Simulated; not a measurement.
**Single-point calculation of ZrS**

System: ZrS (Fm-3m, 2 atoms in the cell).
Method: DFT LDA, scalar-relativistic, plane waves, PAW, no spin polarisation.

The structure derives from an entry of the Crystallography Open Database.

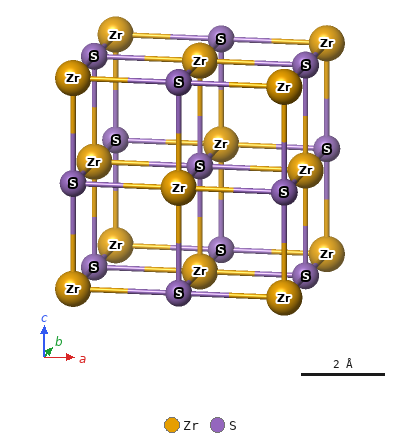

The structure as given in the input (ball-and-stick view of the cell 4 times as large as that of the calculation, set on its symmetry axes, seen slightly off an axis). An atom can appear more than once, as a periodic image.

Results in brief:

```tsv
quantity	value
outcome	converged
space group (tolerance 0.01 Å)	Fm-3m (225)
electrons treated	18
free energy	−4950.0798 eV
Fermi energy	14.412 eV
gap on the k-point mesh	none (metallic)
pressure	−8.76 GPa
largest force (length of the vector)	under 0.001 eV/Å
hardware	2 threads of Intel Xeon @ 2.50GHz (Skylake/Cascade Lake), 189 GiB of memory available, shared host
wall time	1.3 s (CPU time 2 s)
peak memory	0.31 GiB
```

Notes:

The cell is under a tension of 8.8 GPa at this level, so it is not at its volume of zero pressure.

The input:
```yaml
crystal:
  lattice:
    - [0.0, 2.625, 2.625]
    - [2.625, 0.0, 2.625]
    - [2.625, 2.625, 0.0]
  atoms:
    - { symbol: Zr, position: [0.0, 0.0, 0.0] }
    - { symbol: S, position: [0.5, 0.5, 0.5] }
basis:
  ecutwfc: 420
kpoints:
  mp_grid: { grid: [6, 6, 6] }
hamiltonian:
  xc: lda
scf:
  occupations: { method: gaussian, width: 0.1 }
output:
  forces: true
  stress: true
  eigenvalues: true
```

Launched with:
```bash
dft run input.yaml --threads 2 --pin off --max-ram 6144MiB --backend cpu --events-out ev --progress --plain --runs-dir out
```

The program's output:
```
Engine: dft, x86_64-unknown-linux-gnu
Pseudopotentials: kind: paw
Pseudopotential: Zr, paw, valence charge 12, recommended cutoff 420 eV (normal), Zr.paw
Pseudopotential: S, paw, valence charge 6, recommended cutoff 420 eV (normal), S.paw
Functional definition: SPW92
  exchange = slater_x
  correlation = pw_c
Crystal: 2 atoms, lattice volume = 36.176 Å³
Basis set: ecut = 420 eV, 725 PW (Γ)
Bands: 13, of which v1, the nominal top of the filled ones, is band 9 counted from 1 (8 counted from 0)
Symmetry: 48 space group operations
Space group: Fm-3m (ITA 225), of the structure as read, at distance tolerance 3.3e-5 Å
k-points: 16 of 216
Non-local potential: Zr, projectors of the file, l = 0: 3, l = 1: 2, l = 2: 2, l = 3: 2
Non-local potential: S, projectors of the file, l = 0: 2, l = 1: 2, l = 2: 2
PAW form: soft (Blöchl's): semilocal exchange-correlation on the pseudo side does not see the compensation charge
PAW frozen core: Zr, regenerated for the run's functional, and the local potential with it (the file was generated under x = pbe(κ = 0.804, μ = 0.2195149727645171), c = pbe(β = 0.06672455060314922))
PAW frozen core: S, regenerated for the run's functional, and the local potential with it (the file was generated under x = pbe(κ = 0.804, μ = 0.2195149727645171), c = pbe(β = 0.06672455060314922))
PAW one-centre angular grid: Zr, 590 points (default); XC on 64 Gauss nodes
PAW one-centre angular grid: S, 110 points (default); XC on 64 Gauss nodes
Initial density: superposition of atomic densities (neutral atoms: chi_scale 0, normalization atom), corrected by the library's trained network
Initial wavefunctions: pseudopotential atomic-orbital guess
Functional: x = slater, c = lda
SCF iter   1: F=—  HF=-4950.082784 eV  |F-HF|=—  |Δ(HF+E_count)|=         —  Δρ=5.45e-3  dr2=4.06e-3  ethr=1.77e-3  ⟨swp⟩=5.2  Hψ=2622  notcnv=0
automatic band count: the SCF goes on with 17 bands, as 13 were too few: the levels above may hold too much charge
preconditioner: auto → Kerker (q_TF=auto, 2.429 Å⁻¹)  [metal: Δε(μ)=0.045 eV  Ē_g=11.412 eV  σ=0.100 eV  W_gap=0.25  n_scr=14 (ndim 8)  ℏωp=19.5 eV  f_vac=0.000  D(μ)=2.68/eV (n_scr^D=26)]
SCF iter   2: F=—  HF=-4950.080299 eV  |F-HF|=—  |Δ(HF+E_count)|=   2.49e-3  Δρ=3.23e-3  dr2=1.77e-3  ethr=2.26e-5  ⟨swp⟩=1.4  Hψ=416  notcnv=0
SCF iter   3: F=—  HF=-4950.079826 eV  |F-HF|=—  |Δ(HF+E_count)|=   4.72e-4  Δρ=4.06e-4  dr2=4.03e-5  ethr=9.85e-6  ⟨swp⟩=1.3  Hψ=256  notcnv=0
SCF iter   4: F=—  HF=-4950.079815 eV  |F-HF|=—  |Δ(HF+E_count)|=   1.15e-5  Δρ=1.84e-4  dr2=6.25e-6  ethr=2.24e-7  ⟨swp⟩=2.2  Hψ=375  notcnv=0
SCF iter   5: F=—  HF=-4950.079814 eV  |F-HF|=—  |Δ(HF+E_count)|=   5.91e-7  Δρ=2.65e-5  dr2=2.88e-7  ethr=3.47e-8  ⟨swp⟩=2.1  Hψ=366  notcnv=0
SCF iter   6: F=-4950.079814 eV  HF=-4950.079814 eV  |F-HF|=1.96e-8  |Δ(HF+E_count)|=   7.32e-8  Δρ=8.09e-6  dr2=3.08e-8  ethr=5.56e-10  ⟨swp⟩=6.9  Hψ=1225  notcnv=0
SCF 1 converged in 6 iterations: F = -4950.079814 eV  dr2 = 3.08e-8
  greatest PAW one-centre occupation: 0.997 electrons in one spin orbital (limit 2), on the Zr atom at site 0 (counted from 0), in its partial waves of l = 0
SCF converged after 6 iterations
Free energy (F): -4950.079814 eV
Harris-Foulkes:  -4950.079814 eV  (|F-HF|=1.96e-8)
Internal energy: -4950.066300 eV  (E = F + TS)
E sigma→0 (E₀):  -4950.073057 eV
Entropy (-TS):   -0.013514 eV (-6.757 meV/atom)
Fermi energy:    14.411765 eV
--- Per-component energies (eV) ---
  E_band       = -76.370524
  E_kinetic    = 444.787752
  E_local      = -704.892474  (includes V_loc(G=0)·N_el)
  E_nonlocal   = 112.885700
  E_hartree    = 220.525539
  E_xc         = -258.846043
  E_vxc        = -281.164545  (∫ρ·V_xc dr)
  E_paw        = -3418.070931  (= ΣΔE_a)
  E_vpaw       = -89.040190  (= ΣTr[D̂ρ^β])
  E_aug_tail   = 0.000025  (compensation charges beyond the density's cutoff)
  E_ewald      = -1346.979466
  E_core_change = 0.523598  (= ΣΔE_core)
  E_smearing   = -0.013514  (= −TS)
  E_closure    = 0.000000  (closes the sum)
  Σ components = -4950.079814   (vs F -4950.079814, Δ=0.00e0)
--- Forces (eV/Å), atoms counted from 1 ---
  atom   1  Zr    -0.00000000     0.00000000    -0.00000000
  atom   2  S      0.00000000     0.00000000    -0.00000000
  max |Σ_I F_I| component: 2.37e-30 eV/Å
--- Stress (GPa, compression-positive) ---
       -8.764497      -0.000000       0.000000
       -0.000000      -8.764497       0.000000
       -0.000000       0.000000      -8.764497
  P = ⅓ Tr σ = -8.7645 GPa (-87.645 kbar)
--- Band table (eV; the first three rows and the last of 16) ---
  k-point 0: bands = ["-35.5516", "-13.5589", "-13.5589", "-13.5589", "-1.4287", "10.8522", "10.8522", "10.8522", "12.9522", "12.9522", "12.9522", "13.6130", "13.6130", "16.1177", "21.5452", "26.5058", "26.5058"]
  k-point 1: bands = ["-35.5450", "-13.6489", "-13.5666", "-13.5666", "-1.0905", "9.2644", "9.8519", "9.8519", "13.4660", "13.4843", "13.4843", "15.1478", "15.1478", "17.4963", "22.4081", "25.0095", "25.1532"]
  k-point 2: bands = ["-35.5319", "-13.8223", "-13.5820", "-13.5820", "-0.3246", "7.2276", "8.7777", "8.7777", "14.3813", "14.7533", "14.7533", "17.8144", "17.8144", "18.3320", "22.2289", "22.2289", "22.5845"]
  k-point 15: bands = ["-35.5170", "-13.7907", "-13.7087", "-13.6796", "-0.3518", "8.2498", "8.5915", "8.8432", "12.9229", "15.6280", "15.7776", "16.6575", "16.8213", "19.7458", "22.0149", "23.4290", "24.7973"]
```

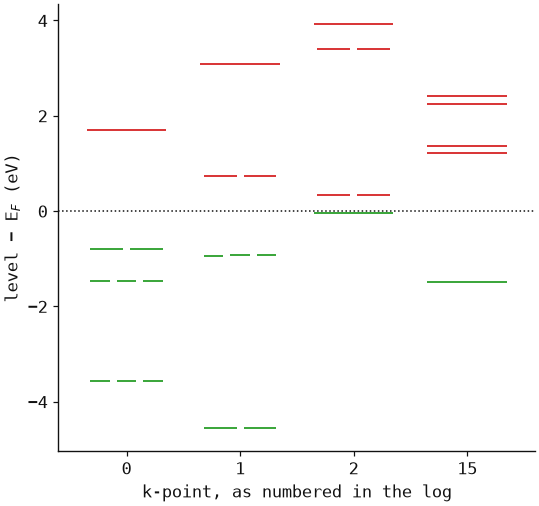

Kohn–Sham levels near the Fermi level (dotted) at the few k-points that the log prints; levels within 0.02 eV of each other stand side by side. The system is metallic on the full mesh.
